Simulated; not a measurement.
**What a change does: single-point calculation on GePt**

System: GePt (Pnma, 16 atoms in the cell).
Method of run A: DFT PBEsol, scalar-relativistic, plane waves, PAW, no spin polarisation.

The structure derives from an entry of the Crystallography Open Database. Text and figures count atoms from 1; the logs count them from 0 in places.

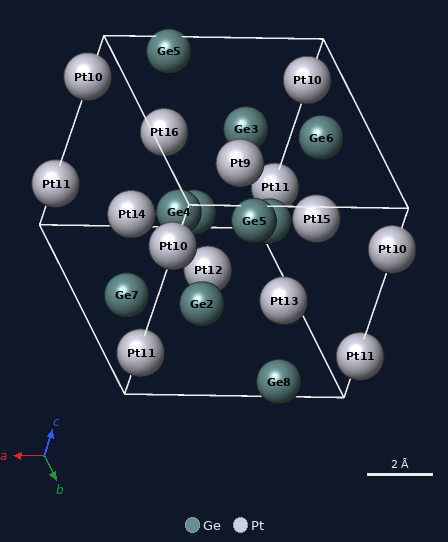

The input geometry (spheres-only view of the cell of the calculation, seen at an oblique angle; atoms are numbered from 1 in the order of the input).

Input file, run A:
```yaml
crystal:
  lattice:
    - [5.7406006238, -3.700335994, 0.0]
    - [-5.7406006238, -3.700335994, 0.0]
    - [0.0, 3.700335994, -6.0924384592]
  atoms:
    - { symbol: Ge, position: [0.2385682617, 0.4234088379, 0.4119770996] }
    - { symbol: Ge, position: [0.7385682617, 0.9234088379, 0.4119770996] }
    - { symbol: Ge, position: [0.2614317383, 0.0765911621, 0.5880229004] }
    - { symbol: Ge, position: [0.7614317383, 0.5765911621, 0.5880229004] }
    - { symbol: Ge, position: [0.6734088379, 0.9885682617, 0.9119770996] }
    - { symbol: Ge, position: [0.1734088379, 0.4885682617, 0.9119770996] }
    - { symbol: Ge, position: [0.8265911621, 0.5114317383, 0.0880229004] }
    - { symbol: Ge, position: [0.3265911621, 0.0114317383, 0.0880229004] }
    - { symbol: Pt, position: [0.5290420562, 0.5297985825, 0.8088406386] }
    - { symbol: Pt, position: [0.0290420562, 0.0297985825, 0.8088406386] }
    - { symbol: Pt, position: [0.9709579438, 0.9702014175, 0.1911593614] }
    - { symbol: Pt, position: [0.4709579438, 0.4702014175, 0.1911593614] }
    - { symbol: Pt, position: [0.2797985825, 0.7790420562, 0.3088406386] }
    - { symbol: Pt, position: [0.7797985825, 0.2790420562, 0.3088406386] }
    - { symbol: Pt, position: [0.2202014175, 0.7209579438, 0.6911593614] }
    - { symbol: Pt, position: [0.7202014175, 0.2209579438, 0.6911593614] }
basis:
  ecutwfc: 420
kpoints:
  mp_grid: { grid: [4, 4, 4], shift: [0.5, 0.5, 0.5] }
hamiltonian:
  xc: pbesol
scf:
  occupations: { method: fermi_dirac, width: 0.0948 }
output:
  forces: true
  stress: true
  eigenvalues: true
```

Command:
```bash
dft run input.yaml --threads 4 --pin off --max-ram 9216MiB --backend cpu --events-out ev --progress --plain --runs-dir out
```

Hardware: 4 threads of Arm Neoverse V2, 24 GiB of memory available, shared host.

Output, shortened to warnings, some set-up lines, iterations and results (run A):
```
Basis set: ecut = 420 eV, 5079 PW (Γ), exchange–correlation on 96×96×96 points (8 copies of the dense FFT grid, shifted against one another)
Symmetry: 16 space group operations
k-points: 15 of 64
Initial density: superposition of atomic densities (neutral atoms: chi_scale 0, normalization atom), corrected by the library's trained network
[...]
SCF iter   1: F=—  HF=-133106.714579 eV  |F-HF|=—  |Δ(HF+E_count)|=         —  Δρ=4.81e-3  dr2=4.74e-2  ethr=1.77e-3  ⟨swp⟩=5.0  Hψ=7497  notcnv=0  defer=115
SCF iter   2: F=—  HF=-133106.709326 eV  |F-HF|=—  |Δ(HF+E_count)|=   5.25e-3  Δρ=2.43e-3  dr2=1.22e-2  ethr=1.85e-5  ⟨swp⟩=2.0  Hψ=3727  notcnv=0  defer=116
SCF iter   3: F=—  HF=-133106.707638 eV  |F-HF|=—  |Δ(HF+E_count)|=   1.69e-3  Δρ=7.34e-4  dr2=9.20e-4  ethr=4.77e-6  ⟨swp⟩=2.0  Hψ=2789  notcnv=0  defer=116
SCF iter   4: F=—  HF=-133106.707500 eV  |F-HF|=—  |Δ(HF+E_count)|=   1.37e-4  Δρ=2.64e-4  dr2=1.43e-4  ethr=3.59e-7  ⟨swp⟩=2.0  Hψ=3367  notcnv=0  defer=116
SCF iter   5: F=—  HF=-133106.707484 eV  |F-HF|=—  |Δ(HF+E_count)|=   1.63e-5  Δρ=5.63e-5  dr2=1.14e-5  ethr=5.59e-8  ⟨swp⟩=2.1  Hψ=3947  notcnv=0  defer=116
SCF iter   6: F=—  HF=-133106.707196 eV  |F-HF|=—  |Δ(HF+E_count)|=   2.88e-4  Δρ=1.79e-5  dr2=9.90e-7  ethr=4.44e-9  ⟨swp⟩=2.5  Hψ=2987  notcnv=0  defer=116
SCF iter   7: F=-133106.707196 eV  HF=-133106.707196 eV  |F-HF|=1.01e-8  |Δ(HF+E_count)|=   1.13e-7  Δρ=4.66e-6  dr2=5.19e-8  ethr=3.91e-11  ⟨swp⟩=7.7  Hψ=9314  notcnv=0
SCF 1 converged in 7 iterations: F = -133106.707196 eV  dr2 = 5.19e-8
SCF converged after 7 iterations
Free energy (F): -133106.707196 eV
Harris-Foulkes:  -133106.707196 eV  (|F-HF|=1.01e-8)
Internal energy: -133106.591141 eV  (E = F + TS)
E sigma→0 (E₀):  -133106.649168 eV
Entropy (-TS):   -0.116056 eV (-7.253 meV/atom)
Fermi energy:    17.749905 eV
--- Per-component energies (eV) ---
  E_band       = -2171.556463
  E_kinetic    = 6014.361726
  E_local      = -30084.419055  (includes V_loc(G=0)·N_el)
  E_nonlocal   = 4985.275378
  E_hartree    = 12353.673352
  E_xc         = -2692.393363
  E_vxc        = -2950.634857  (∫ρ·V_xc dr)
  E_paw        = -90369.713456  (= ΣΔE_a)
  E_vpaw       = -4843.477811  (= ΣTr[D̂ρ^β])
  E_aug_tail   = 0.003997  (compensation charges beyond the density's cutoff)
  E_ewald      = -33323.019060
  E_core_change = 9.639339  (= ΣΔE_core)
  E_smearing   = -0.116056  (= −TS)
  E_closure    = -0.000000  (closes the sum)
  Σ components = -133106.707196   (vs F -133106.707196, Δ=0.00e0)
--- Forces (eV/Å), atoms counted from 1 ---
  atom   1  Ge    -0.00970673     0.00000000     0.00286908
  atom   2  Ge    -0.00970673     0.00000000     0.00286908
  atom   3  Ge     0.00970673    -0.00000000    -0.00286908
  atom   4  Ge     0.00970673    -0.00000000    -0.00286908
  atom   5  Ge     0.00970673    -0.00000000     0.00286908
  atom   6  Ge     0.00970673    -0.00000000     0.00286908
  atom   7  Ge    -0.00970673     0.00000000    -0.00286908
  atom   8  Ge    -0.00970673     0.00000000    -0.00286908
  atom   9  Pt     0.02710955    -0.00000000     0.00809532
  atom  10  Pt     0.02710955    -0.00000000     0.00809532
  atom  11  Pt    -0.02710955     0.00000000    -0.00809532
  atom  12  Pt    -0.02710955     0.00000000    -0.00809532
  atom  13  Pt    -0.02710955     0.00000000     0.00809532
  atom  14  Pt    -0.02710955     0.00000000     0.00809532
  atom  15  Pt     0.02710955    -0.00000000    -0.00809532
  atom  16  Pt     0.02710955     0.00000000    -0.00809532
  max |Σ_I F_I| component: 5.85e-18 eV/Å
--- Stress (GPa, compression-positive) ---
       -0.063248       0.000000       0.000000
        0.000000       0.157126      -0.000000
        0.000000      -0.000000       0.112076
  P = ⅓ Tr σ = 0.0687 GPa (0.687 kbar)
```

For run B the input was changed thus:
```diff
-  occupations: { method: fermi_dirac, width: 0.0948 }
+  occupations: { method: fermi_dirac, width: 0.05 }
```

How does run B compare with run A?

The energy of run B (smearing taken to zero) is 0.17 meV per atom lower, which measures how much it depends on this numerical setting. The free energy holds the term −TS of the smearing, so it falls as the width grows. The number of SCF iterations is the same.

Output, shortened to warnings, some set-up lines, iterations and results (run B):
```
Basis set: ecut = 420 eV, 5079 PW (Γ), exchange–correlation on 96×96×96 points (8 copies of the dense FFT grid, shifted against one another)
Symmetry: 16 space group operations
k-points: 15 of 64
Initial density: superposition of atomic densities (neutral atoms: chi_scale 0, normalization atom), corrected by the library's trained network
[...]
SCF iter   1: F=—  HF=-133106.673608 eV  |F-HF|=—  |Δ(HF+E_count)|=         —  Δρ=4.78e-3  dr2=4.51e-2  ethr=1.77e-3  ⟨swp⟩=5.1  Hψ=7448  notcnv=0  defer=187
SCF iter   2: F=—  HF=-133106.667877 eV  |F-HF|=—  |Δ(HF+E_count)|=   5.73e-3  Δρ=2.18e-3  dr2=8.34e-3  ethr=1.76e-5  ⟨swp⟩=2.1  Hψ=3847  notcnv=0  defer=193
SCF iter   3: F=—  HF=-133106.666972 eV  |F-HF|=—  |Δ(HF+E_count)|=   9.06e-4  Δρ=6.82e-4  dr2=5.67e-4  ethr=3.26e-6  ⟨swp⟩=2.0  Hψ=2759  notcnv=0  defer=108
SCF iter   4: F=—  HF=-133106.666932 eV  |F-HF|=—  |Δ(HF+E_count)|=   3.92e-5  Δρ=2.12e-4  dr2=6.24e-5  ethr=2.22e-7  ⟨swp⟩=2.0  Hψ=3210  notcnv=0  defer=108
SCF iter   5: F=—  HF=-133106.666656 eV  |F-HF|=—  |Δ(HF+E_count)|=   2.77e-4  Δρ=3.13e-5  dr2=2.32e-6  ethr=2.44e-8  ⟨swp⟩=2.0  Hψ=3993  notcnv=0  defer=108
SCF iter   6: F=—  HF=-133106.666656 eV  |F-HF|=—  |Δ(HF+E_count)|=   1.86e-7  Δρ=6.92e-6  dr2=1.40e-7  ethr=9.05e-10  ⟨swp⟩=2.3  Hψ=3454  notcnv=0  defer=108
SCF iter   7: F=-133106.666656 eV  HF=-133106.666656 eV  |F-HF|=1.22e-9  |Δ(HF+E_count)|=   2.18e-8  Δρ=1.62e-6  dr2=6.38e-9  ethr=3.91e-11  ⟨swp⟩=7.1  Hψ=7280  notcnv=0
SCF 1 converged in 7 iterations: F = -133106.666656 eV  dr2 = 6.38e-9
SCF converged after 7 iterations
Free energy (F): -133106.666656 eV
Harris-Foulkes:  -133106.666656 eV  (|F-HF|=1.22e-9)
Internal energy: -133106.637094 eV  (E = F + TS)
E sigma→0 (E₀):  -133106.651875 eV
Entropy (-TS):   -0.029562 eV (-1.848 meV/atom)
Fermi energy:    17.747995 eV
--- Per-component energies (eV) ---
  E_band       = -2171.434685
  E_kinetic    = 6014.385193
  E_local      = -30084.666168  (includes V_loc(G=0)·N_el)
  E_nonlocal   = 4985.316082
  E_hartree    = 12353.851283
  E_xc         = -2692.386267
  E_vxc        = -2950.628221  (∫ρ·V_xc dr)
  E_paw        = -90369.761494  (= ΣΔE_a)
  E_vpaw       = -4843.548386  (= ΣTr[D̂ρ^β])
  E_aug_tail   = 0.003997  (compensation charges beyond the density's cutoff)
  E_ewald      = -33323.019060
  E_core_change = 9.639339  (= ΣΔE_core)
  E_smearing   = -0.029562  (= −TS)
  E_closure    = 0.000000  (closes the sum)
  Σ components = -133106.666656   (vs F -133106.666656, Δ=0.00e0)
--- Forces (eV/Å), atoms counted from 1 ---
  atom   1  Ge    -0.01029951     0.00000000     0.00179252
  atom   2  Ge    -0.01029951     0.00000000     0.00179252
  atom   3  Ge     0.01029951    -0.00000000    -0.00179252
  atom   4  Ge     0.01029951    -0.00000000    -0.00179252
  atom   5  Ge     0.01029951    -0.00000000     0.00179252
  atom   6  Ge     0.01029951    -0.00000000     0.00179252
  atom   7  Ge    -0.01029951     0.00000000    -0.00179252
  atom   8  Ge    -0.01029951     0.00000000    -0.00179252
  atom   9  Pt     0.03273832    -0.00000000     0.00353833
  atom  10  Pt     0.03273832    -0.00000000     0.00353833
  atom  11  Pt    -0.03273832     0.00000000    -0.00353833
  atom  12  Pt    -0.03273832     0.00000000    -0.00353833
  atom  13  Pt    -0.03273832    -0.00000000     0.00353833
  atom  14  Pt    -0.03273832    -0.00000000     0.00353833
  atom  15  Pt     0.03273832    -0.00000000    -0.00353833
  atom  16  Pt     0.03273832    -0.00000000    -0.00353833
  max |Σ_I F_I| component: 1.43e-17 eV/Å
--- Stress (GPa, compression-positive) ---
       -0.099778       0.000000       0.000000
        0.000000       0.075151      -0.000000
        0.000000      -0.000000       0.147484
  P = ⅓ Tr σ = 0.0410 GPa (0.410 kbar)
```

The two runs side by side:

```tsv
quantity	run A	run B
outcome	converged	converged
free energy per atom (eV)	−8319.1692	−8319.1667
energy per atom, smearing taken to zero (eV)	−8319.1656	−8319.1657
gap on the mesh (eV)	0.00	0.00
pressure (GPa)	0.07	0.04
largest force (eV/Å)	0.028	0.033
SCF iterations	7	7
irreducible k-points	15	15
plane waves at Γ	5079	5079
wall time (shared host)	7.5 s	6.9 s
```

For both runs: Spin–orbit coupling is left out, which matters for Pt.
